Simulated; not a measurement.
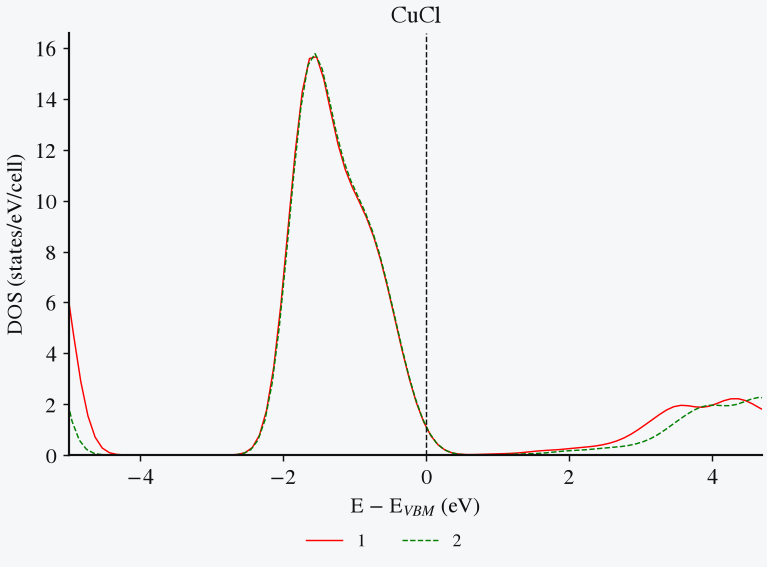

Total densities of states of CuCl, space group Cmc2_1, 4 atoms in the primitive cell, relaxed with r2SCAN, then under −3.03 % uniaxial x strain (a = 3.65 Å, b = 3.74 Å, c = 6.27 Å, α = 90.00°, β = 90.00°, γ = 119.24°), by two methods on the same cell. The DOS curves are built from the levels of the k mesh with Gaussians 0.55 eV wide, which also blur the band edges; ripples of that width can come from the mesh. Each is counted from its own valence-band top.

Which curve is which? The methods: r2SCAN, PBE.

Answer. 1 is PBE; 2 is r2SCAN. PBE gives a gap of 0.71 eV and r2SCAN gives a gap of 1.09 eV.

Settings. PBE: built-in PAW set, no spin polarisation, no spin-orbit coupling, 12×12×4 k mesh, 420 eV cutoff, Fermi-Dirac smearing of 0.02 eV. r2SCAN: built-in PAW set, no spin polarisation, no spin-orbit coupling, 12×12×4 k mesh, 500 eV cutoff, fixed occupations.

Gaps are the smallest over all k points computed. The cell is at 2 GPa in r2SCAN and 4 GPa in PBE. LDA, GGA and most meta-GGA functionals understate gaps. The usual form of CuCl is zincblende. r2SCAN: the PAW data sets were made with another functional.

Wall-clock times with 4 atoms in the input: PBE single point, 9.3 s; r2SCAN single point, 19 s. They ran on 4 threads of Arm Neoverse V1. The times give a sense of scale, and aren't a controlled comparison. The hosts were shared, so the times are rough. The program was a development build.
